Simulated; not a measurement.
System: Rb₂O, space group Fm-3m (No. 225).

Structure:
```
CELL_PARAMETERS angstrom
0.00000 3.37472 3.37472
3.37472 0.00000 3.37472
3.37472 3.37472 0.00000
ATOMIC_POSITIONS crystal
Rb 0.25000 0.25000 0.25000
Rb 0.75000 0.75000 0.75000
O 0.00000 0.00000 0.00000
```

Method: Born effective charges by linear response at the zone centre, in units of the proton charge, Cartesian axes of the given cell; DFT, PBE, plane waves, PAW. Level: PBE, no spin polarisation.

- periodic directions: 3
- potentials: PAW
- wave cutoff: 420 eV
- k mesh: 6×6×6

Describe the result: the mean Born effective charge of each atom. The cases: Rb 1; Rb 2; O.

The largest in size is that of O, −2.10 e, and the charges add up to 0.00 e. The charges are isotropic.

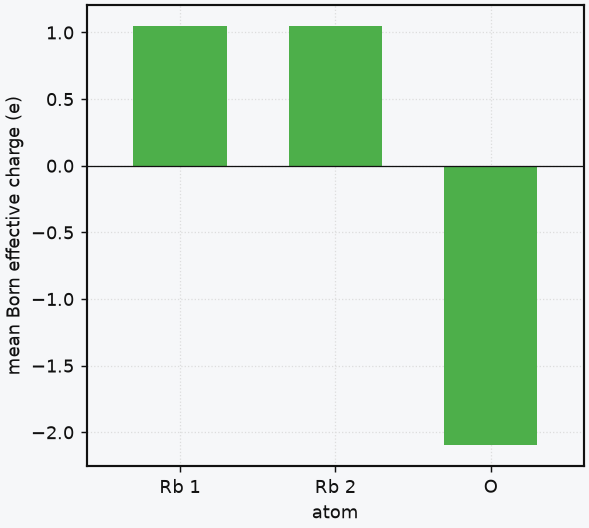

The run behind this (3 atoms in its input) took 16 s (wall time) on 2 threads (processor not recorded). The program was a development build.
